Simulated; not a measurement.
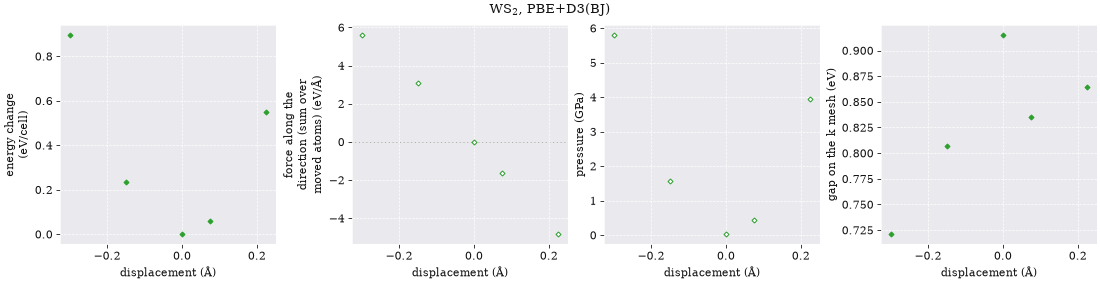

The picture above shows the energy change, force along the direction (sum over moved atoms), pressure and gap on the k mesh against displacement for WS₂, space group R3m (No. 160).

Structure:
```
CELL_PARAMETERS angstrom
1.57860 0.91141 6.03931
-1.57860 0.91141 6.03931
0.00000 -1.82281 6.03931
ATOMIC_POSITIONS crystal
W 0.99934 0.99934 0.99934
S 0.75278 0.75278 0.75278
S 0.57918 0.57918 0.57918
```

Method: all atoms of one element of a crystal moved along a line, all else fixed, by plane-wave density functional theory with PAW datasets, free energies less that of the undisturbed cell, pressure positive in compression; scalar-relativistic. Level: PBE with D3(BJ), no spin polarisation.

- wave cutoff: 420 eV
- k mesh: 12×12×12
- occupations: Gaussian
- smearing width: 0.05 eV
- k shift: (0, 0, 0) (mesh steps)
- start: relaxed
- moved element: W
- direction: (0.7071, 0.7071, 0) (Cartesian unit vector)

**Is the starting structure at a minimum along this coordinate?**

Yes: the energy rises on both sides of the starting structure, which is therefore a minimum along this path.

**What does the force along the direction (sum over moved atoms) do across the range?**

It falls from 5.6 eV/Å at displacement −0.300 Å to −4.8 eV/Å at 0.225 Å, and changes sign near 0.00 Å.

**How does the pressure vary with displacement?**

It goes from 5.798 GPa at displacement −0.300 Å to 3.958 GPa at 0.225 Å, not monotonically, with a low of 0.026 GPa at 0.000 Å.

**Does the gap close anywhere in the range?**

It stays open and runs from 0.721 eV at displacement −0.300 Å to 0.864 eV at 0.225 Å, with its largest value, 0.915 eV, at 0.000 Å.

Timing: 5 of the runs behind this (PBE+D3(BJ) single point; inputs of 3 atoms) took 20 to 91 s of wall time each (median 85 s), on one thread of Arm Neoverse V2. Launch command: `dft run input.yaml --threads 1 --pin off --max-ram 2560MiB --backend cpu --events-out ev --progress --plain --runs-dir out`. The hosts were shared, and the program was a development build.
